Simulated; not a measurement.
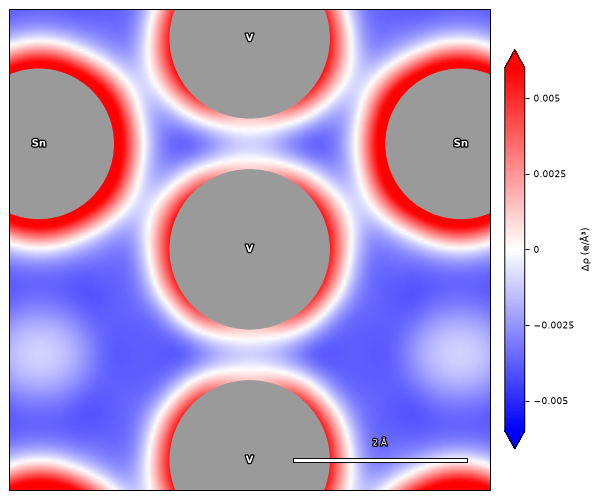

V$_{3}$Sn: difference of two self-consistent densities at the same geometry, ρ(LDA) − ρ(PBEsol), on the (100) plane of the conventional cell. Grey discs cover the cores, where the PAW densities can't be compared. Cores are masked to 0.9 Å (V) and 0.9 Å (Sn).

Space group Pm-3n; spin-polarised.

Both runs: unnamed code, scalar-relativistic, plane waves and PAW, same cutoff, k-points and PAW files (made with PBE).

```yaml
crystal:
  lattice:
    - [4.97500, 0.00000, 0.00000]
    - [0.00000, 4.97500, 0.00000]
    - [0.00000, 0.00000, 4.97500]
  atoms:
    - { symbol: V, position: [0.25000, 0.00000, 0.50000] }
    - { symbol: V, position: [0.50000, 0.75000, 0.00000] }
    - { symbol: V, position: [0.75000, 0.00000, 0.50000] }
    - { symbol: V, position: [0.50000, 0.25000, 0.00000] }
    - { symbol: V, position: [0.00000, 0.50000, 0.75000] }
    - { symbol: V, position: [0.00000, 0.50000, 0.25000] }
    - { symbol: Sn, position: [0.00000, 0.00000, 0.00000] }
    - { symbol: Sn, position: [0.50000, 0.50000, 0.50000] }
```

Q: What differs between the two levels of theory?

A: Against PBEsol, and outside the masked cores, the largest gain lies at the edge of the masked core of Sn, and the largest loss, 0.004 e/Å³, lies 1.5 Å from a vanadium nucleus and 1.9 Å from a tin one.
Bader charges are V +0.34 and Sn −1.03 e with PBEsol and V +0.32 and Sn −0.96 e with LDA. Among metals such charges hang on how the charge between the atoms is shared out.
At this volume the pressure is −7 GPa with PBEsol and −12 GPa with LDA.
The integrated |spin density| goes from 0.5 to 0.1 μB in the cell of the calculation, and part of the map comes from this change.

Of two timed runs behind this (inputs of 8 atoms), the shorter took 62 s of wall time and the longer 86 s, on 2 threads of Arm Neoverse V1. Launch command: `dft run input.yaml --threads 2 --pin off --max-ram 4096MiB --backend cpu --events-out ev --progress --plain --runs-dir out`. The hosts were shared with other jobs. The program was a development build.
